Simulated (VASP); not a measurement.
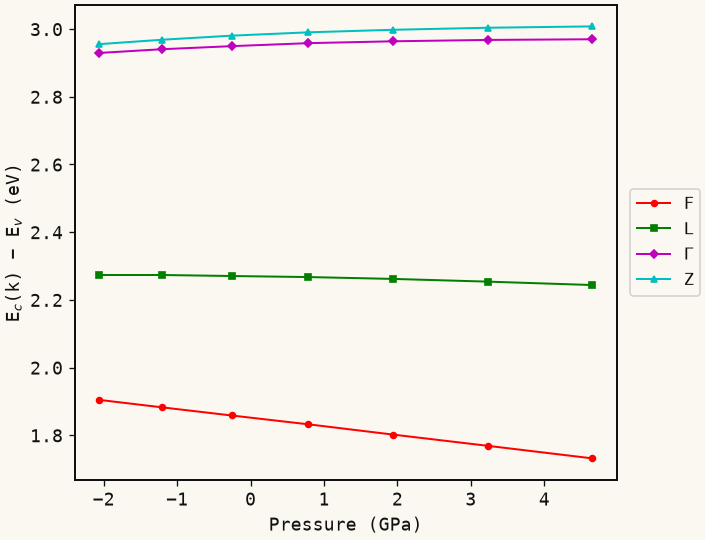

Lowest conduction level at each named k point, counted from the valence-band top at Γ. In reduced coordinates of the cell that was run, F is (0.5, 0.5, 0), L is (0.5, 0, 0) and Z is (0.5, 0.5, 0.5).

System: NaYSe$_{2}$, space group R-3m (No. 166), 4 atoms in the primitive cell. The cell is scaled at fixed shape and fractional positions. At 25.49 Å³/atom, a = 4.124 Å, c = 20.766 Å (hexagonal axes). Level of theory: PBE, VASP PAW PBE potentials, release 64 (Y_sv, Se, Na_pv), no spin polarisation, no spin-orbit coupling, 8×8×8 k mesh, 520 eV cutoff, Fermi-Dirac smearing of 0.05 eV; code VASP 6.6.1.

> How does each level move from −2.1 GPa to 4.6 GPa?

F falls by 0.17 eV, L stays within 0.03 eV, Γ rises by 0.04 eV and Z rises by 0.05 eV.

> What are the pressure coefficients?

Straight lines through the points have slopes of −26 at F, −4 at L, +6 at Γ and +8 at Z (meV per GPa).

> Which of these conduction levels is lowest, and does that change?

The lowest is the one at F, over the whole range, so among these points the gap stays indirect.

The values:
```
pressure  F (eV)  L (eV)  Γ (eV)  Z (eV)  volume (Å³/atom)
−2.1 GPa    1.90    2.27    2.93    2.96             27.01
−1.2 GPa    1.88    2.27    2.94    2.97             26.50
−0.3 GPa    1.86    2.27    2.95    2.98             25.99
 0.8 GPa    1.83    2.27    2.96    2.99             25.49
 1.9 GPa    1.80    2.26    2.96    3.00             24.98
 3.2 GPa    1.77    2.25    2.97    3.00             24.47
 4.6 GPa    1.73    2.24    2.97    3.01             23.96
```

Spin-orbit coupling is left out, which matters for Se. LDA, GGA and most meta-GGA functionals understate gaps. The cell comes from a database of computed structures, and whether it is the stable form of this composition wasn't checked.

Wall time of the runs with 4 atoms in the input: PBE equation of state (6 runs), 4.4 to 5.9 min each; PBE single point, 5.1 min. They ran on one MPI rank of AMD EPYC 9R45 (Zen 5). Launch command: `mpirun -np 1 vasp_std > vasp.out`. The times give a sense of scale, and aren't a controlled comparison. The hosts were shared with other jobs.
